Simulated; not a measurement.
**Si₈O (slab): density, localisation and related maps**

Input

```
crystal:
  lattice:
    - [3.8155170209, 0.0, 0.0]
    - [0.0, 6.3129357835, 0.0]
    - [0.0, 0.0, 21.3318711348]
  atoms:
    - { symbol: Si, position: [0.0, 0.9369021389, 0.1875128522] }
    - { symbol: Si, position: [0.0, 0.5630978611, 0.1875128522] }
    - { symbol: Si, position: [0.5, 0.4369021389, 0.2391466205] }
    - { symbol: Si, position: [0.5, 0.0630978611, 0.2391466205] }
    - { symbol: Si, position: [0.5, 0.9332664455, 0.3430438269] }
    - { symbol: Si, position: [0.5, 0.5667335545, 0.3430438269] }
    - { symbol: Si, position: [0.0, 0.4266292811, 0.3858954089] }
    - { symbol: Si, position: [0.0, 0.0733707189, 0.3858954089] }
    - { symbol: O, position: [0.3333333333, 0.9266292811, 0.4890274777], spin: 2.0 }
basis:
  ecutwfc: 420
kpoints:
  mp_grid: { grid: [7, 4, 1] }
hamiltonian:
  xc: pbe
  pseudopotentials: { kind: paw, paw: { folder: soft_1 } }
  dispersion: d3bj
scf:
  occupations: { method: gaussian, width: 0.05 }
output:
  forces: true
  eigenvalues: true
  populations: true
  write_density: true
  write_potential: true
  elf: true
  volumetric_format: npy
magnetization:
  spin_polarized: true
efield:
  axis: 3
  dipole_correction: true
  ramp_width: 0.04
```

Run with:

```sh
dft run input.yaml --threads 1 --pin off --max-ram 3072MiB --backend cpu --events-out ev --progress --plain --runs-dir out
```

A point of a scan over the structure, not its minimum; not relaxed (largest force 1.9 eV/Å); PAW files of the earlier set (soft_1); spin-polarised.

Level of theory: DFT PBE+D3(BJ), scalar-relativistic, plane waves, PAW.

Core electrons are frozen (PAW), and the valence fields are smoothed inside the atomic spheres.

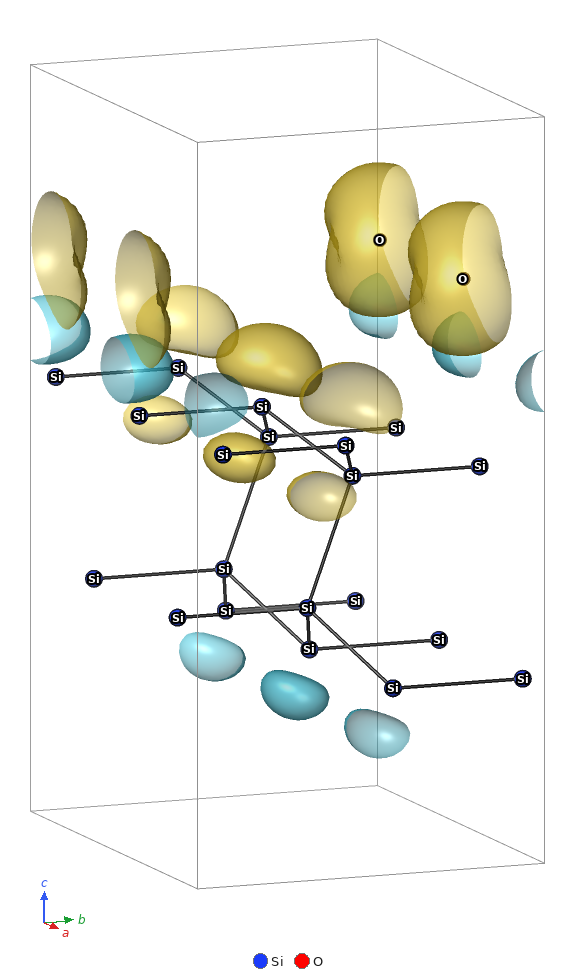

Figure 1. Isosurfaces of the spin density (up minus down) at +0.02 (yellow) and −0.02 e/Å³ (cyan), seen slightly off an axis. Sticks mark near contacts.

Where is the spin, and how is it ordered?

The largest spin moments sit on O: +1.3 μB in one cell of 9 atoms, with smaller moments on other sites: Si (up to +0.07 μB): a single local moment. The cell of the calculation (9 atoms) carries 1.5 μB of net spin moment.

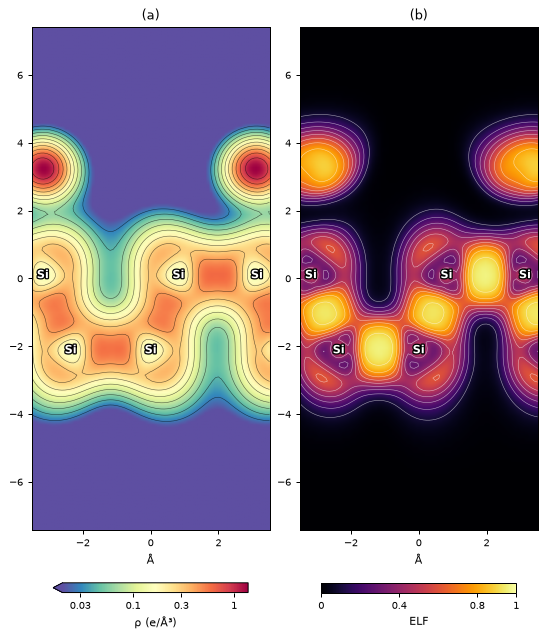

Figure 2. (a) valence pseudo-density; (b) ELF on the (100) plane of the calculation cell, a cut from vacuum to vacuum.

What does the map show?

- The plane passes through Si nuclei.
- Atoms just off the plane (O, 0.6 Å away) can leave unmarked features too.
- Si–Si (2.31 Å): ρ is about 0.6 e/Å³ halfway; the ELF peaks at about 0.95 between the atoms.
- Si–Si (2.36 Å): ρ is about 0.57 e/Å³ halfway; the ELF peaks at about 0.95 between the atoms.
- The density dies away to nearly zero in the vacuum.

Does the calculation give a band gap?

It is gapless in this calculation (a metal or semimetal).

Cost: the PBE+D3(BJ) single point behind this (9 atoms in its input) needed 2.7 min on one thread of Arm Neoverse V1, with a peak memory of 0.75 GiB. The host was shared, and the program was a development build.
